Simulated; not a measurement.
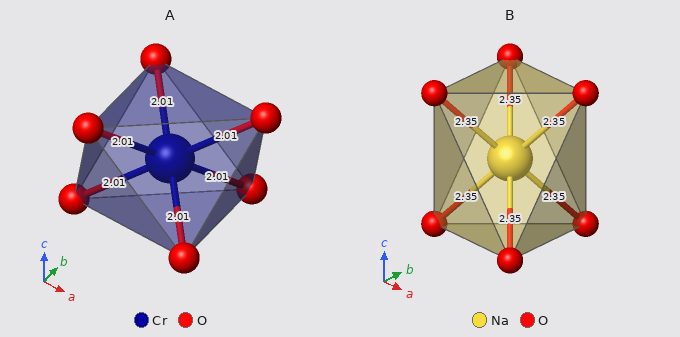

Sites of one shape (octahedron) in NaCrO2, R-3m. The shape measure S (0 to 100) is the computed least-squares distance from an ideal polyhedron; S = 0 means ideal. Source: the end point of a relaxation with DFT r2SCAN, scalar-relativistic, plane waves, PAW.

Question: Rank the polyhedra from the most regular to the most distorted, by the shape measure S.

Answer: A (CrO6, S = 0.54, bonds 2.01 Å), B (NaO6, S = 1.69, bonds 2.35 Å).

Run time: the r2SCAN cell relaxation behind this (4 atoms in its input) needed 1.7 min of wall time on one thread of Arm Neoverse V1. The host was shared, so the time is rough. The program was a development build.
